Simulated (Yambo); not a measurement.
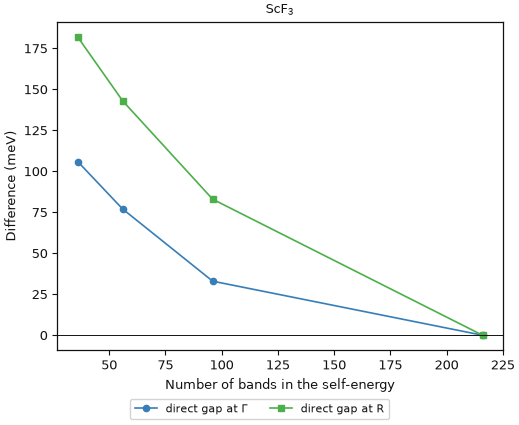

G0W0 gaps of ScF₃, space group Pm-3m (No. 221), 4 atoms in the cell (cubic a = 4.012 Å) as the number of bands in the self-energy is raised, all else fixed. The plot shows differences from the last run. The smallest gap over the k points of the last run is less than these: 11.31 eV. Method: PBE, PseudoDojo 0.4.1 SR PBE standard, no spin polarisation, no spin-orbit coupling, 4×4×4 k mesh, 1143 eV cutoff, fixed occupations (Yambo 5.3.0); in the last run, G0W0 with frequency dependence of W plasmon pole, bands in the response 216, bands in the self-energy 216, cutoff of the response matrix 15 Ry and cutoff of exchange and Vxc 84 Ry.

Question: Which number of bands in the self-energy is enough for 10 meV?

Answer: The direct gap at Γ starts +106 meV from the last run and still moves by 33 meV in the last step, from 96 to 216. The direct gap at R starts +182 meV from the last run and still moves by 83 meV in the last step, from 96 to 216. This holds at the response cutoff of these runs; a larger one needs more bands.

| number of bands in the self-energy | direct gap at Γ (eV) | direct gap at R (eV) |
| --- | --- | --- |
| 36 | 11.956 | 13.410 |
| 56 | 11.927 | 13.371 |
| 96 | 11.883 | 13.311 |
| 216 | 11.850 | 13.228 |

The settings that aren't varied aren't converged either.

Cost: 4 timed runs behind this (inputs of 4 atoms) took 89 s to 24 min of wall time each, on one thread of Arm Neoverse V2. The hosts were shared with other jobs. The ground-state runs before Yambo's aren't counted.
